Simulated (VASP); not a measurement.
ZrO2

Input

```
SYSTEM = ZrO2
  ALGO = Fast
  EDIFF = 1E-7
  ENCUT = 520
  GGA = PE
  ISIF = 2
  ISMEAR = 0
  LASPH = .TRUE.
  LCHARG = .TRUE.
  LELF = .TRUE.
  LREAL = .FALSE.
  LVHAR = .TRUE.
  LWAVE = .FALSE.
  NBANDS = 33
  NELM = 100
  PREC = Accurate
  SIGMA = 0.02
```

Launched as:

```sh
cat potpaw_PBE.64/Zr_sv/POTCAR potpaw_PBE.64/O/POTCAR > POTCAR
mpirun -np 1 vasp_std > vasp.out
```

Below, planes, directions and counts refer to the conventional cell (a = 3.62 Å, b = 3.62 Å, c = 5.28 Å, α = 90.00°, β = 91.72°, γ = 90.00°).

Space group P2₁/m; a cell that goes back to a database of computed crystals (as listed there, or changed since), not necessarily the ambient phase.

Method: Kohn-Sham DFT of a periodic cell, PBE, VASP PAW PBE potentials, recommended in VASP 6.6.1.

In a PAW calculation such maps are meaningful between the atoms, not at the nuclei.

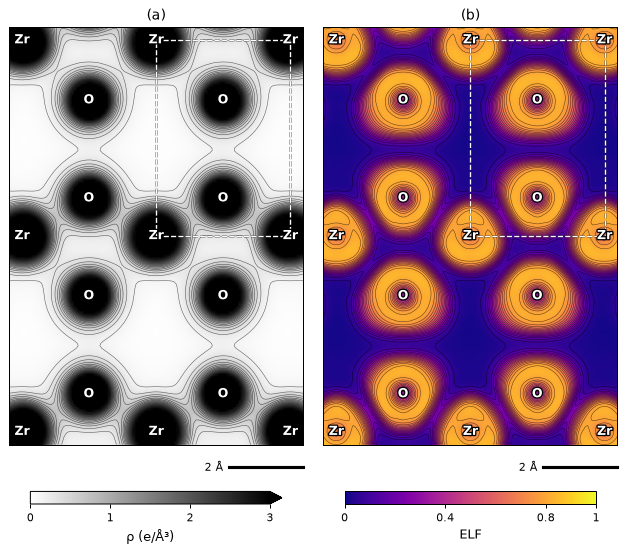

Figure 1. (a) valence electron density; (b) ELF on the (100) plane of the conventional cell.

Question: Describe what can be read from this map.

Answer: The plane passes through Zr and O nuclei. Zr–O (2.08 Å): ρ is about 0.72 e/Å³ halfway; the ELF peaks at about 0.85 in the valence shell of O, 0.6 Å from its nucleus, and drops to about 0.25 between the two atoms; no localised pair shows between them. Between the atoms the lowest density in this plane is 0.02 e/Å³. The features right at Zr lie inside the PAW spheres, where the map follows smoothed inner orbitals and isn't to be read closely.

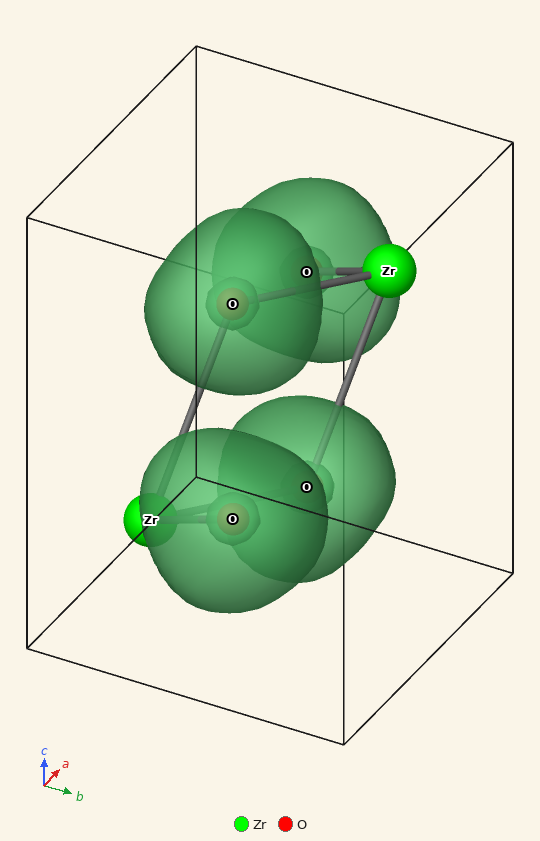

Figure 2. Isosurface of the electron localisation function at 0.6 (green), seen at an oblique angle. Core shells and regions of very low density are left out. Sticks mark near contacts.

Question: Describe the localisation domains.

Answer: The surface consists of four regions wrapped around O (the valence shell of each), counted in one cell of 6 atoms. Regions shared between cells count once. Along the contacts the grid gives the following. Zr–O (2.07 Å): the ELF peaks at about 0.85 in the valence shell of O, 0.6 Å from its nucleus, and drops to about 0.25 between the two atoms (no shared electron pair shows on this line). Zr–O (2.36 Å): the ELF is about 0.15 at the midpoint: no shared electron pair shows on this line.

Question: Does the calculation make it a metal, or give it a gap?

Answer: It is gapped, with a Kohn–Sham gap of 4.1 eV on the k-point mesh (the band edges may lie off the mesh, which would make the gap smaller).

Run time: the PBE single point behind this (6 atoms in its input) needed 1.8 min of wall time on one MPI rank of Intel Xeon 6975P-C (Granite Rapids). The host was shared with other jobs, which can slow a run.
